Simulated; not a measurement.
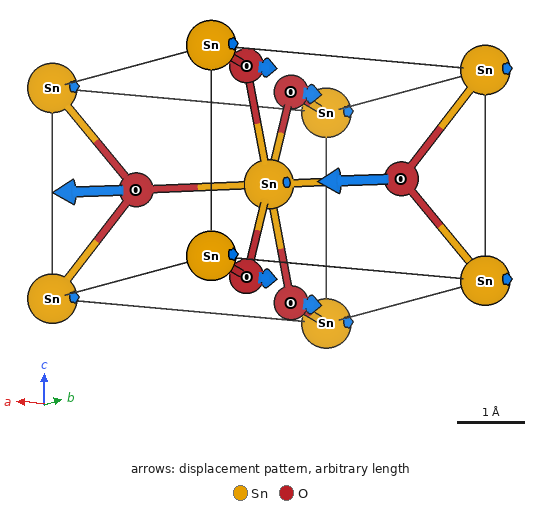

One vibrational mode of crystalline SnO2 at the zone centre. The blue arrows are the displacements of the atoms (eigenvector over the root of the mass), of arbitrary overall length and sign. Style: ball-and-stick. Shown: the cell of the calculation, from a free direction.

The calculation used an electronic-structure code, DFT PBEsol, scalar-relativistic, plane waves, PAW. Set-up: plane-wave cutoff 420 eV; k-point mesh 6 × 6 × 8; occupations fixed; no spin polarisation.

Frequencies are those without the non-analytic (LO–TO) term.

Question: Describe the mode and give its frequency.

Answer: This is the E_u mode (doubly degenerate; one member of the set is drawn) at 576 cm⁻¹, optical level 9 of 11, counted from below, infrared-active by symmetry. It stretches the shortest O–Sn bonds (2.07 Å); the kinetic energy is shared as O 92 %, Sn 8 %. Its infrared intensity is 45 (D/Å)²/amu for the set.

Time and hardware: the PBEsol phonon run behind this took 12 min of wall time on 2 threads of Arm Neoverse V1, with a peak memory of 1.8 GiB. The host was shared, and the program was a development build.
